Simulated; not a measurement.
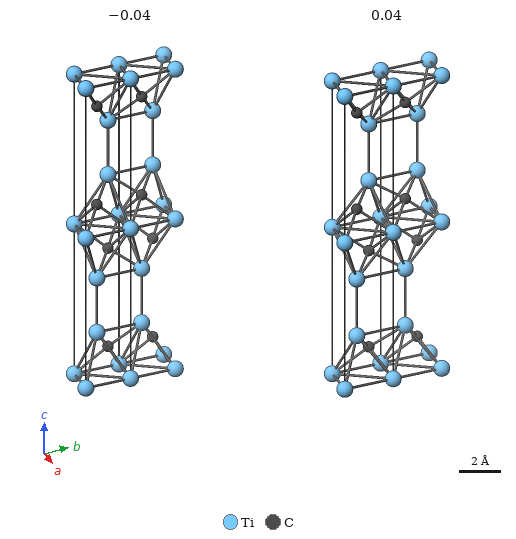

Solid Ti3C2 (set up in P6_3/mmc), under biaxial strain in the a–b plane (c and atoms relaxed), with energies (extrapolated to zero smearing) counted from the relaxed crystal, which is the row at zero. The picture shows the first and the last member. Style: ball-and-stick. Shown: the cell of the calculation, repeated 1 × 2 × 1 with one cell outlined, slightly off an axis.

Computed with an electronic-structure code: DFT PBEsol, scalar-relativistic, plane waves, PAW. Set-up: plane-wave cutoff 420 eV; k-point mesh 12 × 12 × 4; occupations gaussian; smearing width 0.1 eV; no spin polarisation; force threshold 0.008 eV/Å.

```csv
strain,energy (meV/atom),a (Å),c (Å)
−0.04,56.23,2.920,15.171
−0.02,?,?,?
0.0,0.00,3.042,14.985
0.02,13.07,3.103,14.902
0.04,49.68,3.164,14.829
```

One row is withheld. What does the calculation give there?

A parabola through three neighbouring rows (−0.04, 0.0, 0.02) gives, with Lagrange weights, (0.3333)(56.23) + (1.0000)(0.00) + (−0.3333)(13.07) = 14.39 meV/atom. The calculation gives 13.71 meV/atom (a = 2.981 Å, c = 15.069 Å). The estimate is 0.68 meV/atom too high. From the first member to the last: Ti–Ti 2.920 → 3.164 Å, Ti–Ti 2.749 → 2.868 Å, C–Ti 2.132 → 2.225 Å.

The whole series:

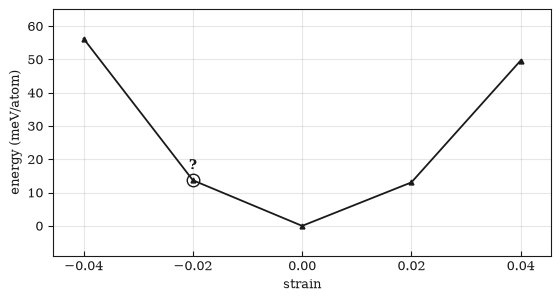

Each member starts from this one structure; whether another phase lies lower wasn't checked.

Wall times with 10 atoms in the input, where recorded: PBEsol single point, 5.8 s; PBEsol cell relaxation (4 runs), 36 to 59 s each. They ran on 2 threads of Intel Xeon 6975P-C (Granite Rapids). Launch command: `dft run input.yaml --threads 2 --pin off --max-ram 5120MiB --backend cpu --events-out ev --progress --plain --runs-dir out`. Each time covers all that its run computed. The hosts were shared, so the times are rough. The program was a development build.
